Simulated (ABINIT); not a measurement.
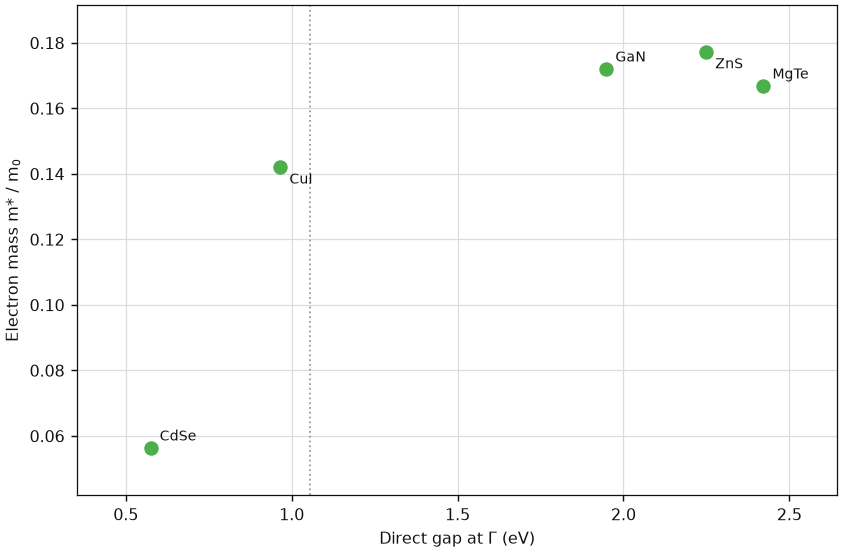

Electron mass at the conduction-band bottom at Γ (harmonic mean of the principal masses, from density-functional perturbation theory in ABINIT) against the direct gap on the same cell, functional and potentials, for wurtzite compounds. No spin polarisation, no spin-orbit coupling; potentials: PseudoDojo NC SR PBE v0.5 stringent and PseudoDojo NC SR PBEsol v0.4.1 standard.

| compound | functional | a (Å) | gap at Γ (eV) | m*/m0 |
| --- | --- | --- | --- | --- |
| CdSe | PBEsol | 4.300 | 0.575 | 0.056 |
| CuI | PBEsol | 4.310 | 0.966 | 0.142 |
| GaN | PBEsol | 3.180 | 1.948 | 0.172 |
| ZnS | PBE | 3.811 | 2.249 | 0.177 |
| MgTe | PBEsol | 4.520 | 2.422 | 0.167 |

> CdS (PBEsol, a = 4.150 Å) has a gap of 1.054 eV (dotted line). Estimate its electron mass.

The two-band k·p rule m0/m* = 1 + Ep/Eg turns each pair into an energy Ep: CdSe 9.6, CuI 5.8, GaN 9.4, ZnS 10.4 and MgTe 12.1 eV, with a median of 9.6 eV. Ep varies from compound to compound, so the gap fixes the mass only roughly. With the median, m*/m0 = 1/(1 + 9.6/1.054) = 0.099. The run gives 0.115 (Ep = 8.1 eV), so the estimate is 14 % low.

This Ep is only what the two-band rule gives at this level of theory; tabulated Kane energies are larger. An understated gap makes such a mass too light. Spin-orbit coupling is left out, which matters for I, Te and Se. The usual form of CuI is zincblende. The usual form of ZnS is zincblende, though both occur.

Time and hardware: 12 timed runs behind this (inputs of 4 atoms) took 36 s to 21 min of wall time each (median 3.3 min), on 1 to 4 threads or MPI ranks of various AMD EPYC, Arm Neoverse and Intel Xeon processors. For example: PBE single point, 2 min on one thread; PBEsol single point (5 runs), 36 s to 5.9 min each on 1 to 4 threads or MPI ranks. This isn't a like-for-like benchmark. The hosts were shared with other jobs, which can slow a run.
